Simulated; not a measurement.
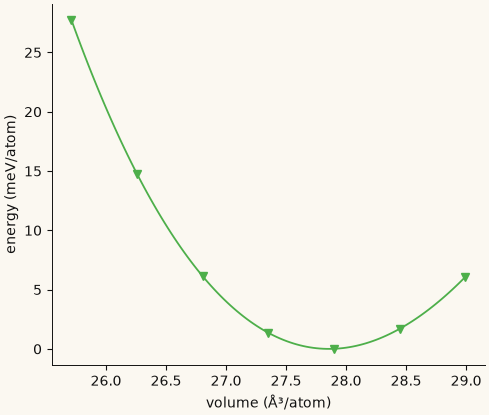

The figure shows the energy against volume for Sn, space group I4/mmm (No. 139).

Structure:
```cif
data_structure
_symmetry_space_group_name_H-M 'P 1'
_symmetry_Int_Tables_number 1
_cell_length_a 3.3156
_cell_length_b 3.3156
_cell_length_c 3.3156
_cell_angle_alpha 104.530
_cell_angle_beta 104.530
_cell_angle_gamma 119.882
_cell_volume 27.35
loop_
_atom_site_label
_atom_site_type_symbol
_atom_site_fract_x
_atom_site_fract_y
_atom_site_fract_z
_atom_site_occupancy
Sn1 Sn 0.00000 0.00000 0.00000 1
```

Method: plane-wave DFT, no spin polarisation; energies at scaled volumes of the given cell, shape and fractions fixed, counted from the fit's minimum, third-order Birch-Murnaghan fit. Level: PBE.

```
       setting        value
        k mesh     10×10×10
   occupations  Fermi–Dirac
smearing width      0.05 eV
    potentials   built-in PAW
   wave cutoff       420 eV
density cutoff      1680 eV
```

From this curve and the settings, what does the calculation give for the pressure at the same points?

The pressure falls from 4.50 GPa at volume 25.71 Å³/atom to −1.65 GPa at 28.99 Å³/atom, and changes sign near 27.86 Å³/atom.

```json
{"volume (Å³/atom)": "25.71", "pressure (GPa)": "4.50"}
{"volume (Å³/atom)": "26.26", "pressure (GPa)": "3.14"}
{"volume (Å³/atom)": "26.81", "pressure (GPa)": "1.94"}
{"volume (Å³/atom)": "27.35", "pressure (GPa)": "0.87"}
{"volume (Å³/atom)": "27.90", "pressure (GPa)": "-0.07"}
{"volume (Å³/atom)": "28.45", "pressure (GPa)": "-0.91"}
{"volume (Å³/atom)": "28.99", "pressure (GPa)": "-1.65"}
```

Keep in mind: shape and atomic fractions are frozen while scaling, which makes layered, chain and framework solids too stiff.

Cost: the PBE equation of state behind this took 17 s of wall time on 2 threads of AMD EPYC (Zen 3). The host was shared with other jobs. The program was a development build.
